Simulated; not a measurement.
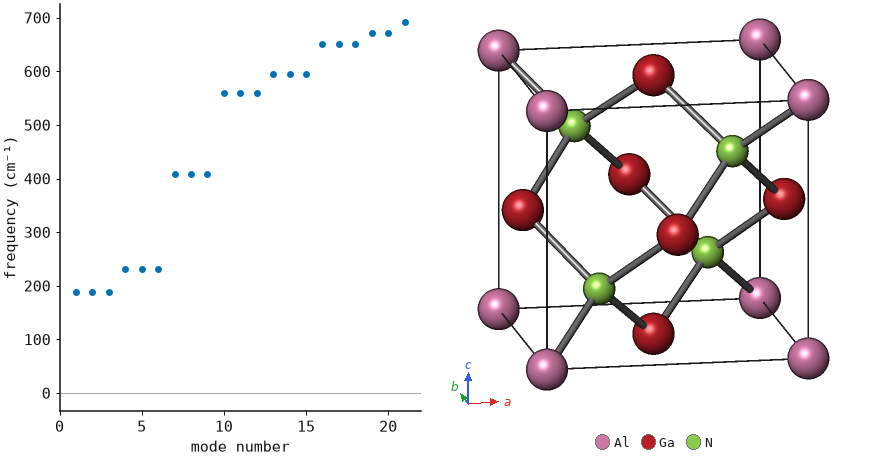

Computed with an electronic-structure code: harmonic phonon frequencies at the zone centre with atoms at rest in the given cell, without the long-range term of polar modes, the three translations left out, imaginary frequencies are negative; plane waves with PAW datasets, Γ-centred k mesh. Level: PBEsol, no spin polarisation.

wave cutoff 420 eV; k mesh 6×6×6; occupations fixed; pressure 0 GPa; phonon method linear response.

Starting cell:
```xyz
8
Lattice="4.4675 0.0000 0.0000 0.0000 4.4675 0.0000 0.0000 0.0000 4.4675" Properties=species:S:1:pos:R:3 pbc="T T T"
Al    0.0000    0.0000    0.0000
Ga    2.2338    2.2338    0.0000
Ga    2.2338    0.0000    2.2338
Ga    0.0000    2.2338    2.2338
N     3.3731    3.3731    1.0944
N     3.3731    1.0944    3.3731
N     1.0944    3.3731    3.3731
N     1.0944    1.0944    1.0944
```

Caption: Zone-centre optical phonon frequencies (the three acoustic modes are left out) for AlGa₃N₄, space group P-43m (No. 215). The conventional cell is drawn beside the plot.

No frequency is imaginary, so the structure is stable to these displacements (zone-boundary modes weren't tested here). The highest mode lies at 691.6 cm⁻¹ (without the field of polar modes). The optical modes lie at 188.5 (×3), 232.1 (×3), 409.1 (×3), 559.2 (×3), 594.2 (×3), 650.6 (×3), 671.2 (×2), 691.6 cm⁻¹.

Keep in mind: response not fully shown to be converged on the k mesh.

A run of the PBEsol phonon calculation behind this needed 5.2 min on 2 threads of Intel Xeon at 2.5 GHz (Skylake/Cascade Lake), with a peak memory of 1.9 GiB. Command: `dft run input.yaml --threads 2 --pin off --max-ram 7168MiB --backend cpu --events-out ev --progress --plain --runs-dir out`. The host was shared with other jobs. The program was a development build.
